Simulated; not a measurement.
# Energy of ZrO$_{2}$ along a shift of atoms along one path

System: ZrO$_{2}$ (6 atoms in the cell).
Method: DFT PBE, scalar-relativistic, plane waves, PAW, no spin polarisation.

The 5 runs differ only in the geometry, by a shift of atoms along one path in a fixed cell. The shift s is measured from run 3: Zr1 moves along the Cartesian direction (0.71, 0.71, 0.00). The structure derives from an entry of the Crystallography Open Database.

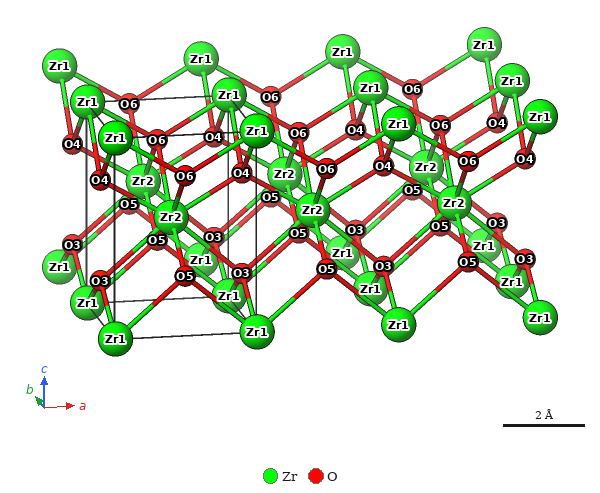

Figure 1. The structure of run 3 (ball-and-stick view of the cell of the calculation, repeated 3 × 2 × 1, seen slightly off an axis; atoms are numbered from 1 in the order of the input).

### Input of run 3
```yaml
crystal:
  lattice:
    - [3.5961, 0.0, 0.0]
    - [0.0, 3.5961, 0.0]
    - [0.0, 0.0, 5.177]
  atoms:
    - { symbol: Zr, position: [0.0098315784, 0.0098315784, 0.0] }
    - { symbol: Zr, position: [0.5, 0.5, 0.5] }
    - { symbol: O, position: [0.0, 0.5, 0.203] }
    - { symbol: O, position: [0.0, 0.5, 0.703] }
    - { symbol: O, position: [0.5, 0.0, 0.297] }
    - { symbol: O, position: [0.5, 0.0, 0.797] }
basis:
  ecutwfc: 420
kpoints:
  mp_grid: { grid: [6, 6, 6] }
hamiltonian:
  xc: pbe
scf:
  occupations: { method: gaussian, width: 0.05 }
output:
  forces: true
  stress: true
  eigenvalues: true
```

Command:
```bash
dft run input.yaml --threads 2 --pin off --max-ram 5120MiB --backend cpu --events-out ev --progress --plain --runs-dir out
```

Run 4 differs from it as follows:
```diff
-    - { symbol: Zr, position: [0.0098315784, 0.0098315784, 0.0] }
+    - { symbol: Zr, position: [0.0131153256, 0.0131153256, 0.0] }
```

### Results, with one run withheld

| run | shift s of Zr1 (Å) | free energy per atom, from the lowest run given (meV) | pressure (GPa) | gap on the mesh (eV) | force along the path (eV/Å) |
| --- | --- | --- | --- | --- | --- |
| 1 | −0.1500 | 6.76 | 5.89 | 4.08 | 0.855 |
| 2 | −0.0333 | 0.00 | 5.29 | 4.03 | −0.136 |
| 3 | 0.0000 | 1.52 | 5.43 | 4.04 | −0.412 |
| 4 | 0.0167 | ? | ? | ? | ? |
| 5 | 0.0333 | 4.60 | 5.70 | 4.07 | −0.702 |

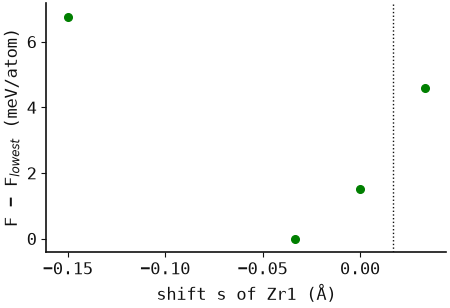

Figure 2. Free energy per atom of the runs given; the dotted line marks run 4.

Estimate the energy of run 4 from the others.

A quadratic polynomial in the coordinate, fitted to the 4 runs given, misses them by at most 0.01 meV per atom. With x = s + 0.0375, it reads F = −0.088828 + 17.104 x + 693.21 x² (meV per atom). At run 4 it gives 2.87 meV per atom, and the run itself gives 2.86. The slope of the fit gives a force −dF/ds of −0.553 eV/Å along the path (summed over the atoms that move), and the printed forces give −0.555 eV/Å. The fit has its minimum at s = −0.0498 Å. The gap on the mesh lies between 4.03 eV (run 2) and 4.08 eV (run 1); run 4 has 4.05 eV. These are gaps of this functional on this mesh, which can miss the band edges; they aren't the measured gap.

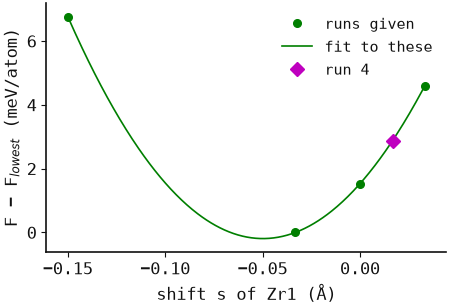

Figure 3. The fit and the withheld run.

### Output, shortened to warnings, some set-up lines, iterations and results (run 4)
```
Basis set: ecut = 420 eV, 1297 PW (Γ), exchange–correlation on 50×50×72 points (8 copies of the dense FFT grid, shifted against one another)
Symmetry: 2 space group operations
k-points: 68 of 216 (time reversal used)
Initial density: superposition of atomic densities (neutral atoms: chi_scale 0, normalization atom), corrected by the library's trained network
[...]
SCF iter   1: F=—  HF=-10647.785577 eV  |F-HF|=—  |Δ(HF+E_count)|=         —  Δρ=3.25e-3  dr2=1.56e-3  ethr=1.77e-3  ⟨swp⟩=5.0  Hψ=8406  notcnv=0
SCF iter   2: F=—  HF=-10647.785452 eV  |F-HF|=—  |Δ(HF+E_count)|=   1.25e-4  Δρ=1.66e-3  dr2=4.23e-4  ethr=3.25e-6  ⟨swp⟩=2.4  Hψ=3849  notcnv=0
SCF iter   3: F=—  HF=-10647.785697 eV  |F-HF|=—  |Δ(HF+E_count)|=   2.45e-4  Δρ=2.81e-4  dr2=3.19e-5  ethr=8.80e-7  ⟨swp⟩=2.0  Hψ=2992  notcnv=0
SCF iter   4: F=—  HF=-10647.785720 eV  |F-HF|=—  |Δ(HF+E_count)|=   2.30e-5  Δρ=8.00e-5  dr2=2.27e-6  ethr=6.65e-8  ⟨swp⟩=2.0  Hψ=2992  notcnv=0
SCF iter   5: F=—  HF=-10647.785722 eV  |F-HF|=—  |Δ(HF+E_count)|=   1.72e-6  Δρ=1.77e-5  dr2=1.08e-7  ethr=4.72e-9  ⟨swp⟩=2.3  Hψ=2978  notcnv=0
SCF iter   6: F=-10647.785722 eV  HF=-10647.785722 eV  |F-HF|=1.92e-8  |Δ(HF+E_count)|=   7.98e-8  Δρ=9.41e-6  dr2=3.96e-8  ethr=2.08e-10  ⟨swp⟩=4.0  Hψ=6756  notcnv=0
SCF 1 converged in 6 iterations: F = -10647.785722 eV  dr2 = 3.96e-8
SCF converged after 6 iterations
Free energy (F): -10647.785722 eV
Harris-Foulkes:  -10647.785722 eV  (|F-HF|=1.92e-8)
Internal energy: -10647.785722 eV  (E = F + TS)
E sigma→0 (E₀):  -10647.785722 eV
Fermi energy:    13.327802 eV
--- Per-component energies (eV) ---
  E_band       = -136.174255
  E_kinetic    = 1376.833641
  E_local      = -2328.839738  (includes V_loc(G=0)·N_el)
  E_nonlocal   = 342.981678
  E_hartree    = 769.586976
  E_xc         = -624.205152
  E_vxc        = -766.035758  (∫ρ·V_xc dr)
  E_paw        = -6538.022870  (= ΣΔE_a)
  E_vpaw       = -300.298249  (= ΣTr[D̂ρ^β])
  E_aug_tail   = 0.010058  (compensation charges beyond the density's cutoff)
  E_ewald      = -3646.130314
  E_smearing   = -0.000000  (= −TS)
  E_closure    = -0.000000  (closes the sum)
  Σ components = -10647.785722   (vs F -10647.785722, Δ=0.00e0)
--- Forces (eV/Å), atoms counted from 1 ---
  atom   1  Zr    -0.39240932    -0.39240932     0.00000000
  atom   2  Zr     0.01798023     0.01798023     0.00000000
  atom   3  O      0.05657518     0.34916209    -0.00331675
  atom   4  O      0.03724211    -0.06855058    -0.04653778
  atom   5  O     -0.06855058     0.03724211     0.04653778
  atom   6  O      0.34916209     0.05657518     0.00331675
  max |Σ_I F_I| component: 2.79e-7 eV/Å
--- Stress (GPa, compression-positive) ---
        5.243612      -0.004077      -1.118339
       -0.004077       5.243612       1.118339
       -1.118339       1.118339       6.160145
  P = ⅓ Tr σ = 5.5491 GPa (55.491 kbar)
```

Timing: 5 timed runs behind this (PBE single point; inputs of 6 atoms) took 1.4 to 1.5 s of wall time each (median 1.4 s), on 2 threads of AMD EPYC 9R45 (Zen 5). The hosts were shared, so the times are rough. The program was a development build.
